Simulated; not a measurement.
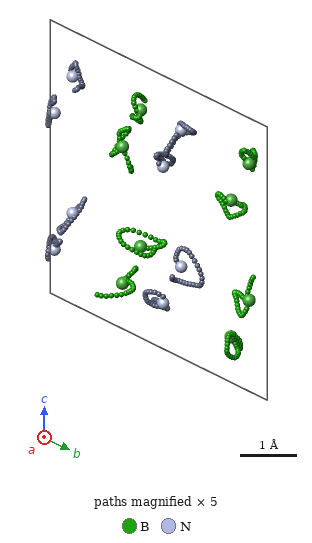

Molecular dynamics of a 16-atom cell of BN (set up in P6_3mc), 52 fs long. Dots mark each atom's position at evenly spaced times, in the colour of its element; spheres stand at the starting positions. The excursions are magnified 5 times. Seen along the a axis in the simulation cell.

Level of theory: DFT PBE, scalar-relativistic, plane waves, PAW. Settings: plane-wave cutoff 420 eV; k-point mesh 2 × 2 × 2; Fermi-Dirac smearing 0.0388 eV; volume 1.01 times that of the reference cell; Langevin thermostat (NVT); set temperature 450 K; time step 0.75 fs; friction 0.02 per fs.

The input:
```yaml
crystal:
  lattice:
    - [-1.2812122566, -2.2191247237, 4.2408978108]
    - [-1.2812122566, -2.2191247237, -4.2408978108]
    - [5.1248490264, 1.0e-10, 0.0]
  atoms:
    - { symbol: B, position: [0.8331953333, 0.8334713333, 0.1666666667] }
    - { symbol: B, position: [0.8331953333, 0.8334713333, 0.6666666667] }
    - { symbol: B, position: [0.3331953333, 0.3334713333, 0.1666666667] }
    - { symbol: B, position: [0.3331953333, 0.3334713333, 0.6666666667] }
    - { symbol: B, position: [0.4165286667, 0.9168046667, 0.8333333333] }
    - { symbol: B, position: [0.4165286667, 0.9168046667, 0.3333333333] }
    - { symbol: B, position: [0.9165286667, 0.4168046667, 0.8333333333] }
    - { symbol: B, position: [0.9165286667, 0.4168046667, 0.3333333333] }
    - { symbol: "N", position: [0.6459713333, 0.0206953333, 0.1666666667] }
    - { symbol: "N", position: [0.6459713333, 0.0206953333, 0.6666666667] }
    - { symbol: "N", position: [0.1459713333, 0.5206953333, 0.1666666667] }
    - { symbol: "N", position: [0.1459713333, 0.5206953333, 0.6666666667] }
    - { symbol: "N", position: [0.2293046667, 0.1040286667, 0.8333333333] }
    - { symbol: "N", position: [0.2293046667, 0.1040286667, 0.3333333333] }
    - { symbol: "N", position: [0.7293046667, 0.6040286667, 0.8333333333] }
    - { symbol: "N", position: [0.7293046667, 0.6040286667, 0.3333333333] }
basis:
  ecutwfc: 420
kpoints:
  mp_grid: { grid: [2, 2, 2], shift: [0.5, 0.5, 0.5] }
hamiltonian:
  xc: pbe
scf:
  occupations: { method: fermi_dirac, width: 0.0388 }
  lower_state_search: "off"
  convergence: { dr2_threshold: 1.0e-07 }
output:
  forces: true
  stress: true
md:
  timestep: 0.75
  n_steps: 69
  ensemble: nvt_langevin
  temperature: 450.0
  initial_velocities: maxwell_boltzmann
  seed: 77865
  friction: 0.02
```

Command:
```bash
dft run input.yaml --threads 4 --pin off --max-ram 5120MiB --backend cpu --events-out ev --progress --plain --runs-dir out
```

### How do the atoms move?

Root-mean-square distances from the starting positions over the second half, with the common drift of all atoms taken out: B 0.06 Å, N 0.05 Å. The run lasts only 52 fs, too short to tell vibration from diffusion. Over the second half the temperature averages 338 K (spread ±30 K). The potential energy in the second half lies on average 42.3 meV per atom above the first frame. The mean pressure there is −1.5 GPa.

Time and hardware: the PBE dynamics run behind this (16 atoms in its input) needed 2.3 min of wall time on 4 threads (processor not recorded). The program was a development build.
